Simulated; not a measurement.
# MnSi47: geometry relaxation (part 4 of 4)

MnSi47 (defect cell, 48 atoms in the cell); DFT PBE, scalar-relativistic, plane waves, PAW, spin-polarised; cutoff 420 eV, 2×2×2 k-mesh, Gaussian smearing of 0.02 eV, collinear spins. The structure derives from a Materials Project entry. It belongs to a series of runs on one base structure; here: Mn on a Si site (f), charge +0, atoms relaxed at the host's cell.

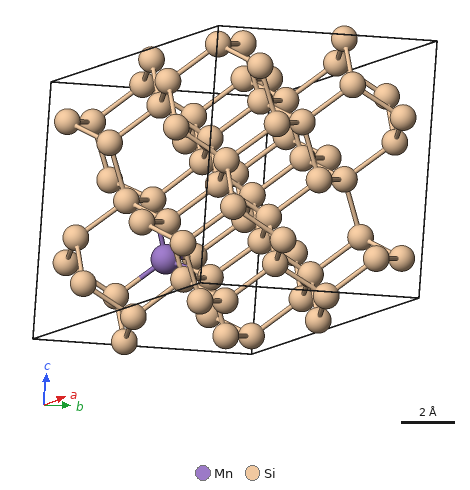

Figure 1. The geometry at step 6 of the log (ball-and-stick view of the cell of the calculation, seen at an oblique angle).

Summary:

```csv
quantity,value
outcome,converged
electrons treated,203
free energy,−33779.1589 eV
Fermi energy,6.301 eV
gap on the k-point mesh,0.18 eV
net moment of the cell,3.00 μB
integrated absolute moment,4.10 μB
final volume,981.12 Å³
largest force (length of the vector) at the end,0.012 eV/Å
hardware,"4 threads of Arm Neoverse V2, 24 GiB of memory available, shared host"
wall time,3.3 min (CPU time 13 min)
peak memory,2.9 GiB
```
